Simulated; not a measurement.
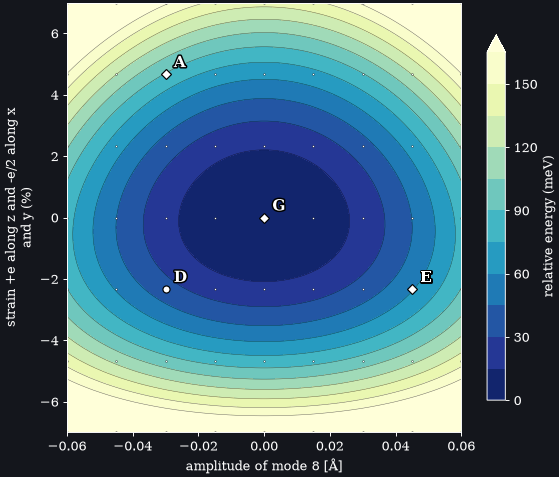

MgO (P6_3/mmc, No. 194; 4 atoms in the cell). The energy is mapped over a normal mode and a strain (zone-centre modes of the 4-atom cell of this scan) (x along [1 0 0], y along [1 2 0], z along [0 0 1] of the conventional cell). First axis: amplitude of mode 8 (477 cm⁻¹), largest displacement in the unstrained cell. Second axis: strain +e along z and -e/2 along x and y. Nothing is relaxed (the pattern is fixed in fractional coordinates). The grid has 9 × 7 points; 35 points were computed and 28 follow by symmetry. Points are written as (first, second). Energies are in meV per cell, from the lowest grid point. The calculation used an electronic-structure code, DFT PBE, scalar-relativistic, plane waves, PAW. Settings: cutoff 520 eV, k-mesh 9×9×6 in the order of the run's cell vectors, gaussian smearing 0.05 eV, no spin polarisation.

In the figure: filled contours, dots at the grid points, one colour for all values above the top of the scale, lettered points. Between grid points the surface is interpolated.

Is A the lowest point of the computed grid?

Answer. No. A lies 89 meV above the lowest grid point, which is at (0.000 Å, 0.00 %).

What kind of point is each of A, G: minimum, saddle, maximum or slope?

Answer. A: on a slope; G: minimum. (In these two coordinates alone; a stationary point may lie a little off the grid point.)

PAW datasets: the set soft_1.

Cost: the run behind this (4 atoms in its input) took 12 min (wall time) on one thread of Arm Neoverse N1. Command: `dft run input.yaml --threads 1 --pin off --max-ram 2048MiB --backend cpu --events-out ev --progress --plain --runs-dir out`. The host was shared, and the program was a development build.
